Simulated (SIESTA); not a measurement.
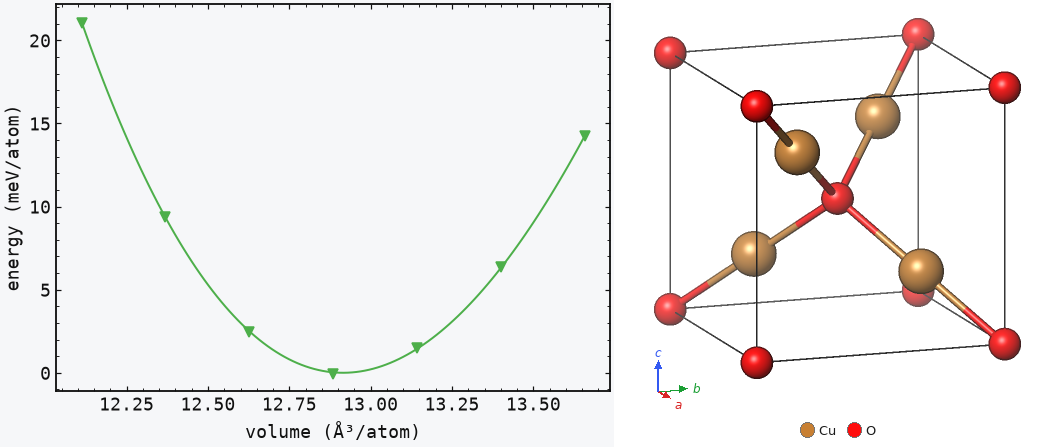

The picture above shows the energy against volume for Cu₂O, space group Pn-3m (No. 224). The conventional cell is drawn beside the plot.

Cell as given: a = 4.260 Å, b = 4.260 Å, c = 4.260 Å, α = 90.00°, β = 90.00°, γ = 90.00°; 6 atoms.

Computed with SIESTA 5.4.2: DFT in numerical atomic orbitals with pseudopotentials, no spin polarisation; energies at scaled volumes of the given cell, shape and fractions fixed, counted from the fit's minimum, third-order Birch-Murnaghan fit. Level: PBE with D3(BJ).

k mesh 6×6×6; occupations Fermi–Dirac; smearing width 0.05 eV; potentials PseudoDojo 0.4 standard NC; program settings basis DZP, mesh cutoff 800 Ry.

Tabulate the plotted points.

| volume (Å³/atom) | energy (meV/atom) |
| --- | --- |
| 12.11 | 21.07 |
| 12.37 | 9.40 |
| 12.63 | 2.48 |
| 12.88 | −0.05 |
| 13.14 | 1.47 |
| 13.40 | 6.38 |
| 13.66 | 14.24 |

Caveats: short basis over semicore shells.

The PBE+D3(BJ) equation of state behind this (6 atoms in its input) took 9.8 min of wall time on one thread of Arm Neoverse V1. The host was shared, so the time is rough.
